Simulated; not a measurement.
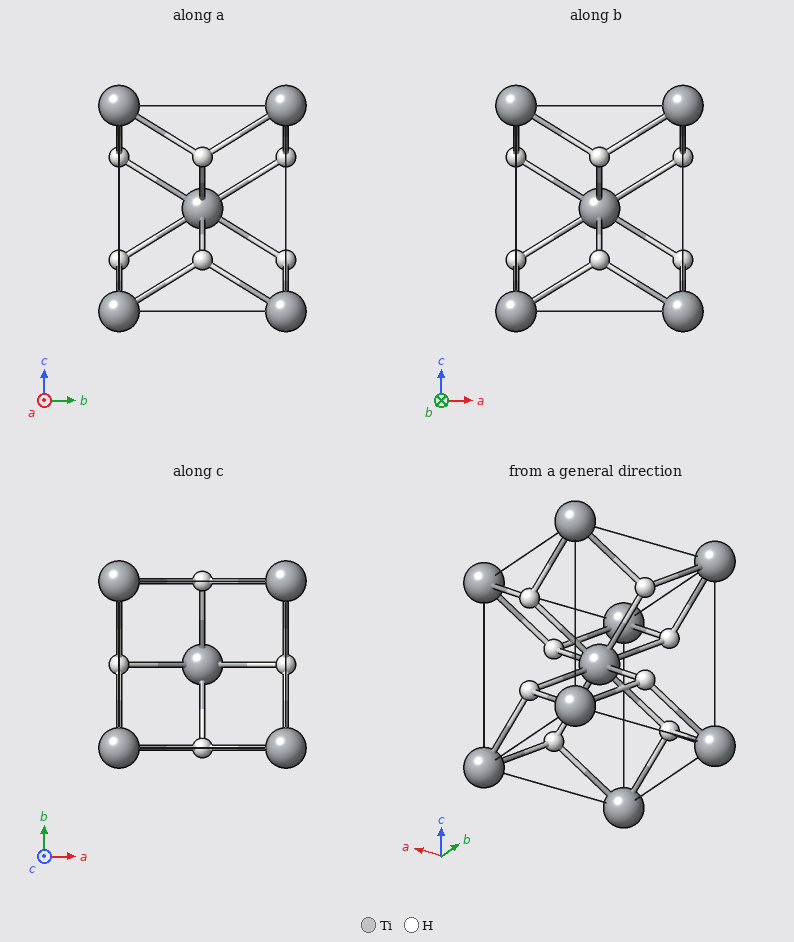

A ball-and-stick rendering, viewed along the a axis, along the b axis, along the c axis and from a general direction. The conventional unit cell is outlined; an atom on or near a face, edge or corner is repeated at each equivalent position.

**Work out the formula from the picture.**

TiH$_{2}$. The cell holds 2 Ti, 4 H, counting shared atoms by their share.

**Give the crystal system and centring.**

Body-centred tetragonal.

**Space group?**

I4/mmm (No. 139), with Ti on 2a and H on 4d.

**Give the coordination environment of Ti.**

Eight H in a distorted cubic arrangement. Some metal-metal contacts may not be counted.

**In how many dimensions do the bonds extend?**

The bonds build a three-dimensional framework.

Its origin is a structure as deposited in the Crystallography Open Database. The cell was then strained or its atoms displaced on purpose. It was run through an electronic-structure code as a DFT input.

At this level of theory the run's own cell isn't at rest (stretched, at -11 GPa), so its distances can differ from those at equilibrium, the more so the softer the solid.

The PBEsol single point behind this (3 atoms in its input) needed 13 s on one thread of Arm Neoverse V1, with a peak memory of 0.42 GiB. Launch command: `dft run input.yaml --threads 1 --pin off --max-ram 2560MiB --backend cpu --events-out ev --progress --plain --runs-dir out`. The host was shared, so the time is rough. The program was a development build.
